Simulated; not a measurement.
**HfN: density, localisation and related maps**

The calculation's input:

```
crystal:
  lattice:
    - [3.0658716673, 0.0, 0.0]
    - [-1.5329358336, 2.6551227486, 0.0]
    - [0.0, 0.0, 5.2968460767]
  atoms:
    - { symbol: Hf, position: [0.6666666667, 0.3333333333, 0.75] }
    - { symbol: Hf, position: [0.3333333333, 0.6666666667, 0.25] }
    - { symbol: "N", position: [0.0, 0.0, 0.0] }
    - { symbol: "N", position: [0.0, 0.0, 0.5] }
basis:
  ecutwfc: 420
kpoints:
  mp_grid: { grid: [15, 15, 8] }
hamiltonian:
  xc: lda
scf:
  occupations: { method: fermi_dirac, width: 0.15 }
output:
  forces: true
  stress: true
  eigenvalues: true
  write_density: true
  write_potential: true
  elf: true
  volumetric_format: npy
relax:
  adjacent_minimum: "off"
  f_tol: 0.001
  max_steps: 60
  cell: { stress_tol: 0.02, p_target: 22.0 }
```

Run with:

```sh
dft run input.yaml --threads 1 --pin off --max-ram 1228MiB --backend cpu --events-out ev --progress --plain --runs-dir out
```

Below, planes, directions and counts refer to the conventional cell (a = 3.03 Å, b = 3.03 Å, c = 5.24 Å, α = 90.00°, β = 90.00°, γ = 120.00°).

The fields are those of the relaxed geometry.

Space group P6₃/mmc; a structure from a database of computed crystals, not necessarily the ambient phase; computed pressure about 22 GPa in this cell.

Theory: DFT LDA, scalar-relativistic, plane waves, PAW.

In a PAW calculation such maps are meaningful between the atoms, not at the nuclei.

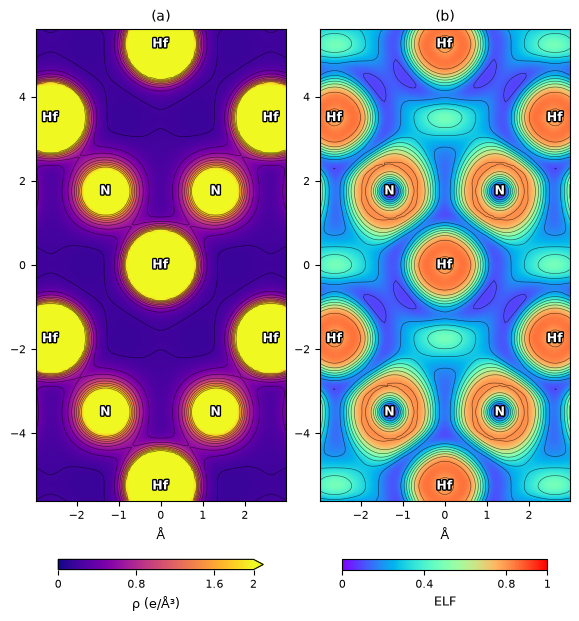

Figure 1. (a) valence pseudo-density; (b) ELF on the (110) plane of the conventional cell.

> Interpret the plot.

The plane passes through Hf and N nuclei.
Hf–N (2.19 Å): the density is about 0.63 e/Å³ at the midpoint; the ELF peaks at about 0.80 in the valence shell of N, 0.7 Å from its nucleus, and drops to about 0.20 between the two atoms (no localised pair shows between them).
Hf–Hf (3.15 Å): the density is about 0.2 e/Å³ at the midpoint; the ELF is about 0.10 at the midpoint (no localised pair shows between them).
Between the atoms the lowest density in this plane is 0.16 e/Å³.
The features right at Hf lie inside the PAW spheres, where the map follows smoothed inner orbitals and isn't to be read closely.

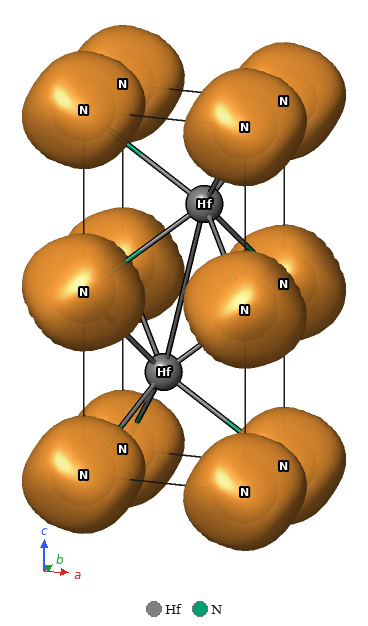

Figure 2. Isosurface of the ELF at 0.7 (orange), seen slightly off an axis. Only the valence region is drawn (cores and ρ < 0.01 e/Å³ removed). Sticks mark near contacts.

> What do the ELF domains correspond to?

The ELF exceeds this value in two regions wrapped around N (the valence shell of each), counted in one cell of 4 atoms. Regions shared between cells count once. Profiles from the grid: Hf–Hf (3.03 Å): the ELF is about 0.15 at the midpoint: no shared electron pair shows on this line.

> Metal or insulator at this level of theory?

It has no gap at the Fermi level in this calculation.

Time and hardware: the LDA cell relaxation behind this (4 atoms in its input) took 3.5 min of wall time on one thread of Arm Neoverse N1, with a peak memory of 0.51 GiB. The host was shared with other jobs. The program was a development build.
